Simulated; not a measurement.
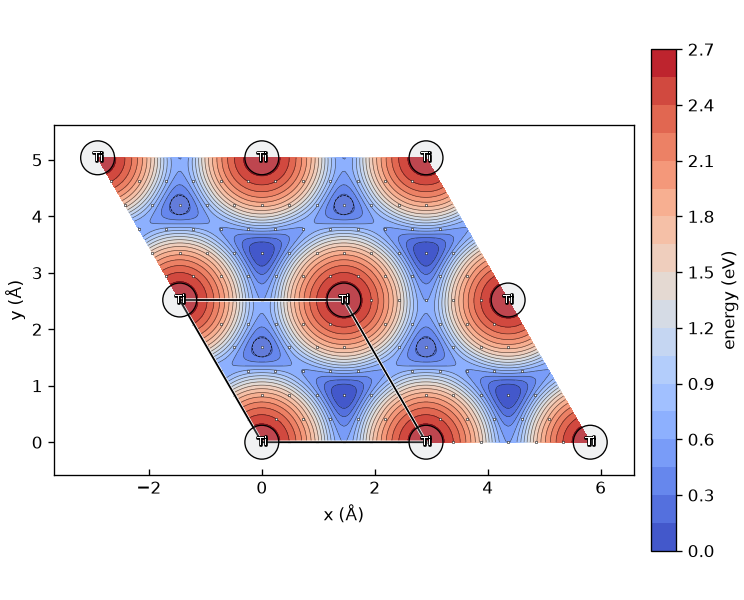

O on a Ti(111) slab cut from the Fm-3m phase, its upper half relaxed before the scan (3 atoms of substrate and one adsorbate in a 1 × 1 cell). O is moved over the surface cell; relaxed at each place: the height of the adsorbate's atoms; substrate rigid; the origin of the map has the adsorbate above Ti3. Places are given modulo a cell vector. The map is drawn in real space over the plane of the surface. The scan uses a 6 × 6 grid; 10 points were computed and 26 follow by symmetry. Energies are in eV, from the lowest grid point. With one adsorbate in each 1 × 1 cell, its nearest image is 2.9 Å away, so neighbouring adsorbates interact. The runs have no spin polarisation; a magnetic state may lie lower. Computed with an electronic-structure code, DFT PBE, scalar-relativistic, plane waves, PAW. Settings: cutoff 420 eV, k-mesh 9×9×1, gaussian smearing 0.1 eV, no spin polarisation.

Drawn: filled contours, dots at the grid points, labelled circles for the atoms of the top layer and small ones for the second layer, the outline of one cell of the 2 × 2 shown. Between grid points the surface is interpolated.

The lowest grid point is at a threefold hollow over a third-layer Ti atom, (4/6, 2/6) of the cell vectors. A higher local minimum lies near a threefold hollow over a second-layer Ti atom, (2/6, 4/6) of the cell vectors (0.20 eV above the lowest at that grid point). The highest grid point, the top site over a surface Ti atom, (0/6, 0/6) of the cell vectors, lies 2.68 eV above the lowest. On the interpolated surface the easiest way out of the lowest well to the well at a threefold hollow over a second-layer Ti atom, (2/6, 4/6) of the cell vectors passes a barrier of about 0.61 eV. At the lowest point the adsorbate has 3 Ti at 1.91 Å as nearest neighbours, at the highest 1 Ti at 1.60 Å. Its relaxed height above the top atom is 0.91 Å at the lowest and 1.60 Å at the highest point.

O is replaced by Si; all else is set up alike. With one adsorbate in each 1 × 1 cell, its nearest image is 2.9 Å away, so neighbouring adsorbates interact.

How does the landscape change?

The lowest place stays at a threefold hollow over a third-layer Ti atom, (4/6, 2/6) of the cell vectors. The span from the lowest to the highest grid point shrinks from 2.68 to 0.63 eV. The easiest pass out of the lowest well goes from about 0.61 to about 0.053 eV on the interpolated surfaces. Higher wells of the new map: a threefold hollow over a second-layer Ti atom, (2/6, 4/6) of the cell vectors, 0.009 eV up (that grid point lay 0.20 eV up before). In the new map: at the lowest point the adsorbate has 3 Ti at 2.77 Å as nearest neighbours, at the highest 1 Ti at 2.57 Å. Its relaxed height above the top atom is 2.20 Å at the lowest and 2.56 Å at the highest point.

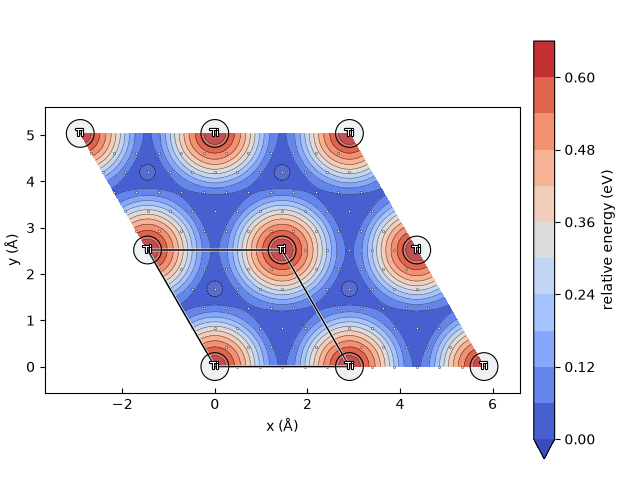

The map after the change, on a colour scale of its own. Drawn: filled contours, dots at the grid points, labelled circles for the atoms of the top layer and small ones for the second layer, the outline of one cell of the 2 × 2 shown. Between grid points the surface is interpolated.

PAW datasets: the set soft_1.

Cost: of two timed runs behind this (inputs of 4 atoms), the shorter took 2.5 min of wall time and the longer 11 min, on one thread of Arm Neoverse V1 or Intel Xeon 6975P-C (Granite Rapids). Launch command: `dft run input.yaml --threads 1 --pin off --max-ram 3072MiB --backend cpu --events-out ev --progress --plain --runs-dir out`. The hosts were shared, so the times are rough. The program was a development build.
